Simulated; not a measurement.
Input structure:

```cif
data_structure
_symmetry_space_group_name_H-M 'P 1'
_symmetry_Int_Tables_number 1
_cell_length_a 5.6352
_cell_length_b 5.7093
_cell_length_c 5.7267
_cell_angle_alpha 109.439
_cell_angle_beta 109.930
_cell_angle_gamma 108.338
_cell_volume 143.03
loop_
_atom_site_label
_atom_site_type_symbol
_atom_site_fract_x
_atom_site_fract_y
_atom_site_fract_z
_atom_site_occupancy
Ti1 Ti 0.00000 0.00000 0.00000 1
Ti2 Ti 0.50144 0.49651 0.50003 1
Ti3 Ti 0.01285 0.01133 0.48924 1
Ti4 Ti 0.50967 0.50012 0.99770 1
Ti5 Ti 0.00252 0.51218 0.99363 1
Ti6 Ti 0.50884 0.00285 0.50062 1
Ti7 Ti 0.01279 0.51408 0.50014 1
Ti8 Ti 0.50887 0.00244 0.99892 1
```

Say what kind of structure these coordinates give.

The element is titanium. The space group is P1: only translations remain. It is a distorted form of a body-centred cubic structure, space group Im-3m (No. 229) within 0.25 Å: body-centred cubic (W type). The cell holds eight atoms. Each Ti is bonded to eight Ti in a distorted cubic arrangement at 2.76 to 2.97 Å. Some metal-metal contacts may not be counted. The bonds build a three-dimensional framework.

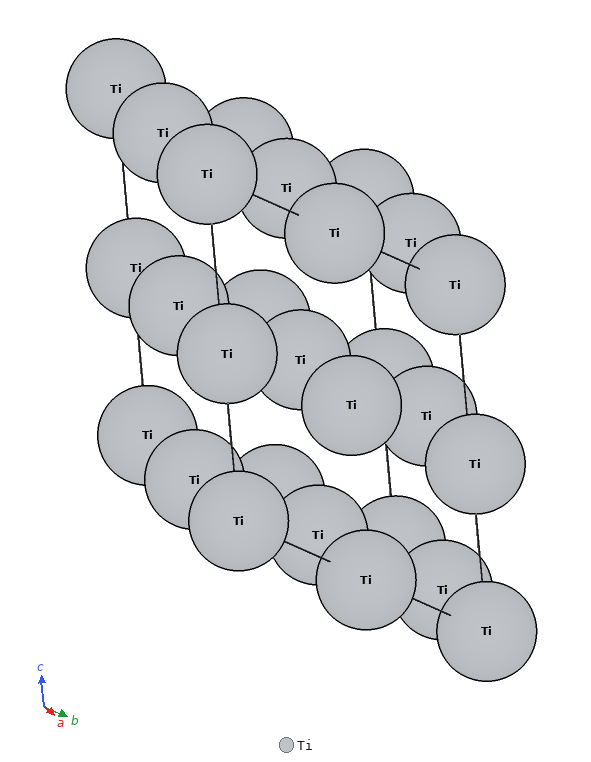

A spheres-only rendering, viewed slightly off an axis. One unit cell is framed, with atoms on its boundary repeated.

The model was built from a measured structure from the Crystallography Open Database. The cell was then strained or its atoms displaced on purpose. It was set up as input for a calculation with the program.

The r2SCAN single point behind this (8 atoms in its input) was stopped at its time limit after 9.8 min of wall time on 2 threads of Arm Neoverse V1, with a peak memory of 3.4 GiB. Command: `dft run input.yaml --threads 2 --pin off --max-ram 5120MiB --backend cpu --events-out ev --progress --plain --runs-dir out`. The host was shared, so the time is rough. The program was a development build.
